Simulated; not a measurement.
Consider NaNbO$_{3}$.

```
Na Nb O
1.0
     5.42072    0.00000    0.00000
     0.00000    5.49122    0.00000
     0.00000    0.00000   15.32154
Na Nb O
8 8 24
Direct
  0.25589 0.75000 0.00000
  0.74411 0.25000 0.50000
  0.74411 0.25000 0.00000
  0.25589 0.75000 0.50000
  0.25915 0.79319 0.25000
  0.25915 0.70681 0.75000
  0.74085 0.29319 0.25000
  0.74085 0.20681 0.75000
  0.24514 0.26915 0.12528
  0.24514 0.23085 0.87472
  0.75486 0.76915 0.37472
  0.75486 0.73085 0.62528
  0.75486 0.73085 0.87472
  0.75486 0.76915 0.12528
  0.24514 0.23085 0.62528
  0.24514 0.26915 0.37472
  0.32158 0.25000 0.00000
  0.67842 0.75000 0.50000
  0.67842 0.75000 0.00000
  0.32158 0.25000 0.50000
  0.17598 0.22442 0.25000
  0.17598 0.27558 0.75000
  0.82402 0.72442 0.25000
  0.82402 0.77558 0.75000
  0.54160 0.03670 0.14408
  0.54160 0.46330 0.85592
  0.45840 0.53670 0.35592
  0.45840 0.96330 0.64408
  0.45840 0.96330 0.85592
  0.45840 0.53670 0.14408
  0.54160 0.46330 0.64408
  0.54160 0.03670 0.35592
  0.95636 0.45509 0.10692
  0.95636 0.04491 0.89308
  0.04364 0.95509 0.39308
  0.04364 0.54491 0.60692
  0.04364 0.54491 0.89308
  0.04364 0.95509 0.10692
  0.95636 0.04491 0.60692
  0.95636 0.45509 0.39308
```

Space group Pbcm.

All numbers below come from an electronic-structure code, DFT LDA, scalar-relativistic, plane waves, PAW.

> What can the converged valence pseudo-density and electron localisation function tell about the bonding?

Na–O (2.29 Å): ρ is about 0.18 e/Å³ halfway; the ELF peaks at about 0.85 in the valence shell of O, 0.7 Å from its nucleus, and is about 0.15 at the midpoint; a closed-shell, largely ionic contact.
Nb–O (1.96 Å): ρ is about 0.94 e/Å³ halfway; the ELF peaks at about 0.80 in the valence shell of O, 0.6 Å from its nucleus, and drops to about 0.25 between the two atoms: no localised pair shows between them.
Na–O (2.39 Å): the density is about 0.15 e/Å³ at the midpoint; the ELF is about 0.15 at the midpoint: a closed-shell, largely ionic contact.

> Metal or insulator at this level of theory?

It is gapped, with a Kohn–Sham gap of 2.4 eV at the computed k-points, an upper bound to the gap of this method.

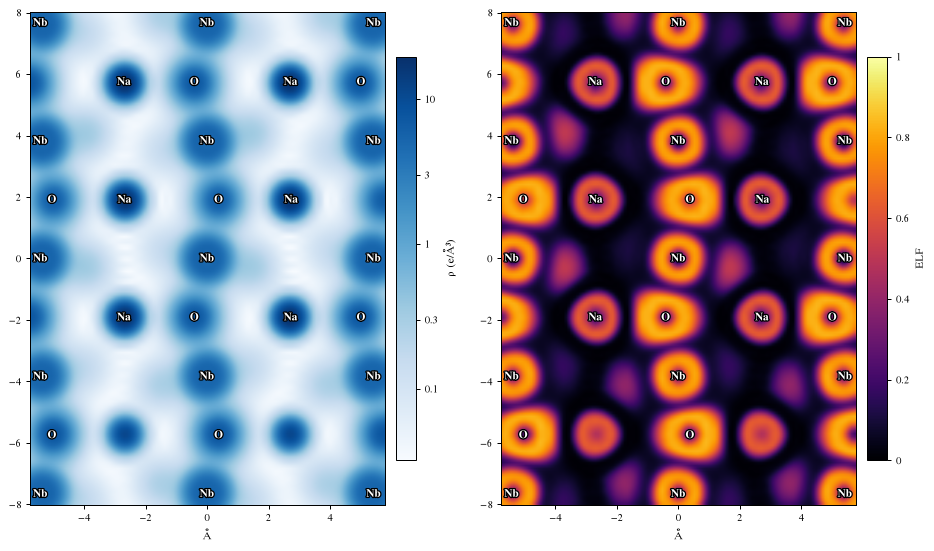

Computed valence pseudo-density and electron localisation function on the (010) plane of the conventional cell, in this order. Atoms just off the plane (Na, 0.3 Å away) can leave unmarked features too.

In a PAW calculation such maps are meaningful between the atoms, not at the nuclei.

Run time: the LDA cell relaxation behind this (40 atoms in its input) took 11 min of wall time on 8 threads of Intel Xeon at 2.5 GHz (Skylake/Cascade Lake), with a peak memory of 4.8 GiB. Command: `dft run input.yaml --threads 8 --pin off --max-ram 22528MiB --backend cpu --events-out ev --progress --plain --runs-dir out`. The host was shared, so the time is rough. The program was a development build.
